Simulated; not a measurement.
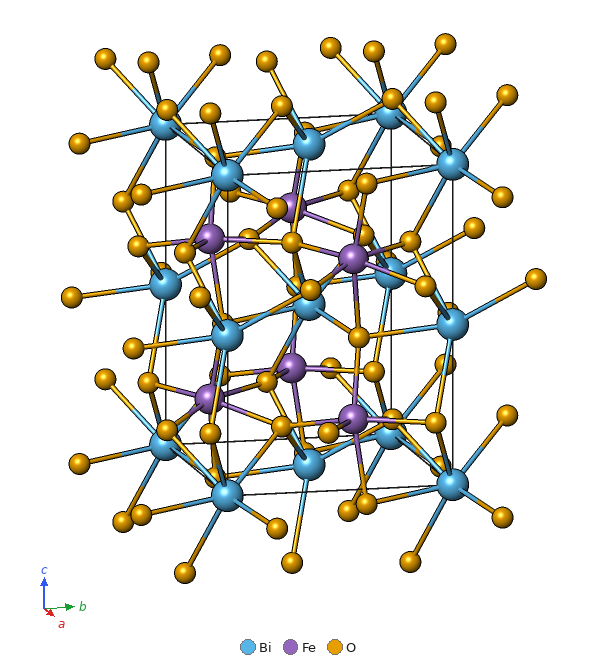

Structure drawing (ball-and-stick), viewed slightly off an axis. One cell (the run's own, in a reduced setting) is outlined, and atoms on its boundary appear in each equivalent place. Some atoms of the next cells are drawn as well.

```yaml
crystal:
  lattice:
    - [-2.80209, -4.85335, 0.00000]
    - [2.80209, -1.61778, -4.64538]
    - [5.60417, -3.23557, 4.64538]
  atoms:
    - { symbol: Bi, position: [0.00000, 0.99880, 0.00060] }
    - { symbol: Bi, position: [0.50000, 0.49880, 0.50060] }
    - { symbol: Bi, position: [0.50000, 0.49880, 0.00060] }
    - { symbol: Bi, position: [0.00000, 0.99880, 0.50060] }
    - { symbol: Fe, position: [0.00000, 0.55860, 0.22070] }
    - { symbol: Fe, position: [0.50000, 0.05860, 0.72070] }
    - { symbol: Fe, position: [0.50000, 0.05860, 0.22070] }
    - { symbol: Fe, position: [0.00000, 0.55860, 0.72070] }
    - { symbol: O, position: [0.76715, 0.30505, 0.16885] }
    - { symbol: O, position: [0.26715, 0.80505, 0.66885] }
    - { symbol: O, position: [0.29505, 0.36725, 0.23105] }
    - { symbol: O, position: [0.79505, 0.86725, 0.73105] }
    - { symbol: O, position: [0.93780, 0.60010, 0.46390] }
    - { symbol: O, position: [0.43780, 0.10010, 0.96390] }
    - { symbol: O, position: [0.73285, 0.80505, 0.16885] }
    - { symbol: O, position: [0.23285, 0.30505, 0.66885] }
    - { symbol: O, position: [0.20495, 0.86725, 0.23105] }
    - { symbol: O, position: [0.70495, 0.36725, 0.73105] }
    - { symbol: O, position: [0.56220, 0.10010, 0.46390] }
    - { symbol: O, position: [0.06220, 0.60010, 0.96390] }
```

Setup: unnamed code, DFT, PAW plane waves, PBE+U; wavefunction cutoff 420 eV, k-points about 0.37 Å⁻¹ apart, Fermi-Dirac smearing of 0.015 eV, U_eff = 4.77 eV on Fe d, collinear spins. The state is antiferromagnetic.

Question: List the Bader charges.

Answer: Fe +1.82 e; Bi +1.85 e; O -1.23 e.

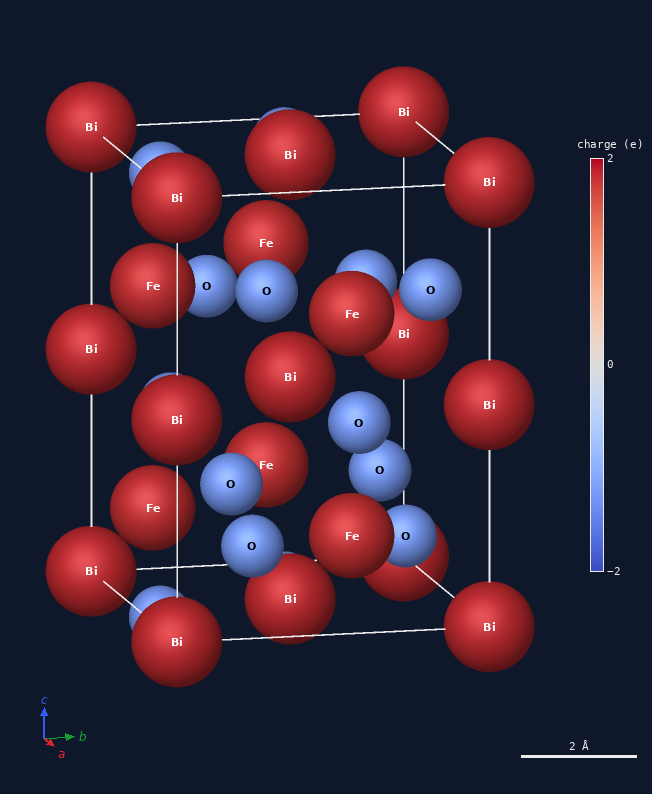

The atoms coloured by those charges.

Note that this is a measured structure from the Crystallography Open Database, scaled to 102.2 % of the listed volume, and that it hasn't been relaxed. It went into a calculation with the program.

Cost: the run behind this (20 atoms in its input) took 58 s of wall time on 4 threads (processor not recorded). The program was a development build.
